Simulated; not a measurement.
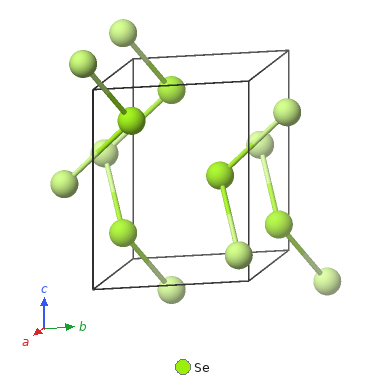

This ball-and-stick model is shown slightly off an axis. Lines trace the edges of the conventional unit cell. Atoms of adjacent cells appear where they bond to atoms in the box, in fainter colours.

Se, space group P3_221 (No. 154), a = 4.066 Å, b = 4.066 Å, c = 5.128 Å, α = 90.00°, β = 90.00°, γ = 120.00°. The structure was taken from a structure as deposited in the Crystallography Open Database. Earlier steps of the study may have refined or changed the cell and positions. It was run through an electronic-structure code as a DFT input.

This one geometry was computed with an electronic-structure code (DFT, plane waves, PAW) at four levels of theory: r2SCAN, LDA, PBE+D3(BJ) with spin-orbit coupling and PBE+D3(BJ).

**Which level gives the highest pressure at this volume, and what does that say about its equilibrium volume?**

Highest: r2SCAN (1.2 GPa), which points to the largest equilibrium volume. Lowest, with the smallest volume: LDA (-2.1 GPa). Levels within 0.5 GPa of each other can't be told apart.

**How does the band gap change with the level of theory?**

PBE+D3(BJ) with spin-orbit coupling: a gap of 0.38 eV, indirect; LDA: a gap of 0.38 eV, indirect; PBE+D3(BJ): a gap of 0.47 eV, indirect; r2SCAN: a gap of 0.69 eV, indirect.

**Collect the results in a table.**

| level | cutoff (eV) | k-mesh of the run's cell | gap (eV) | pressure (GPa) |
| --- | --- | --- | --- | --- |
| r2SCAN | 500 | 12×12×8 | 0.69 | 1.2 |
| LDA | 420 | 12×12×8 | 0.38 | -2.1 |
| PBE+D3(BJ) with spin-orbit coupling | 420 | 12×12×8 | 0.38 | 0.1 |
| PBE+D3(BJ) | 420 | 12×12×8 | 0.47 | 0.0 |

Gaps are taken on the k-mesh, the band path or extra points of each run.

Wall times with 3 atoms in the input: PBE+D3(BJ) single point, 2 min; LDA single point, 2.1 min; PBE+D3(BJ) single point with spin-orbit coupling, 3.1 min; r2SCAN single point, 3.1 min. They ran on one thread (processor not recorded). Launch command: `dft run input.yaml --threads 1 --pin off --max-ram 2560MiB --backend cpu --events-out ev --progress --plain --runs-dir out`. The times give a sense of scale, and aren't a controlled comparison. The program was a development build.
